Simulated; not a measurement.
System: WS₂, space group P-6m2 (No. 187).

Input file:
```
crystal:
  lattice:
    - [3.1835163552, 0.0, 0.0]
    - [-1.5917581776, 2.7570060369, 0.0]
    - [0.0, 0.0, 16.95057789]
  atoms:
    - { symbol: W, position: [0.0, 0.0, 0.0] }
    - { symbol: S, position: [0.3333333333, 0.6666666667, 0.09200051] }
    - { symbol: S, position: [0.3333333333, 0.6666666667, 0.90799949] }
hamiltonian:
  xc: pbesol
  pseudopotentials: { kind: paw }
kpoints:
  mp_grid: { grid: [7, 7, 2] }
scf:
  occupations: { method: fixed }
phonons:
  method: dfpt
  dielectric: true
  rigid_motions: translations
```

Launched with:
```bash
dft run input.yaml --threads 2 --pin off --max-ram 5632MiB --backend cpu --events-out ev --progress --plain --runs-dir out
```

How it was computed, with an electronic-structure code: Born effective charges by linear response at the zone centre, in units of the proton charge, Cartesian axes of the given cell; plane-wave DFT, no spin polarisation. Level: PBEsol.

- k mesh: 7×7×2
- occupations: fixed
- potentials: built-in PAW
- wave cutoff: 420 eV
- density cutoff: 1680 eV
- program settings: xc grid level 2, xc grid task dfpt_response

What does the calculation give for the mean Born effective charge of each atom? The cases: W; S 1; S 2.

The largest in size is that of W, −0.42 e, and the charges add up to 0.00 e. W is the most anisotropic: its diagonal components run from −0.59 to −0.09 e.

| atom | mean Born effective charge (e) | Born charge xx (e) | Born charge zz (e) |
| --- | --- | --- | --- |
| W | −0.425 | −0.595 | −0.085 |
| S 1 | 0.213 | 0.298 | 0.043 |
| S 2 | 0.213 | 0.298 | 0.043 |

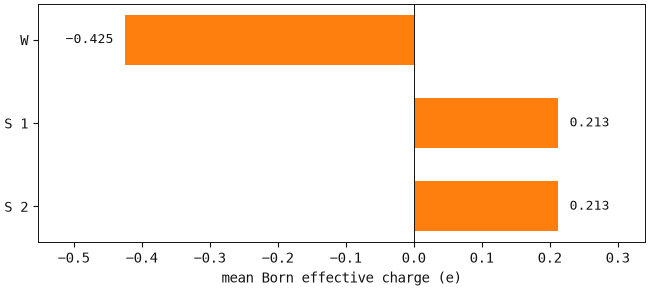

Note: spin-orbit coupling left out, heavy elements.

Time and hardware: the PBEsol phonon run behind this took 2 min on 2 threads of Intel Xeon at 2.5 GHz (Skylake/Cascade Lake), with a peak memory of 0.77 GiB. The host was shared, and the program was a development build.
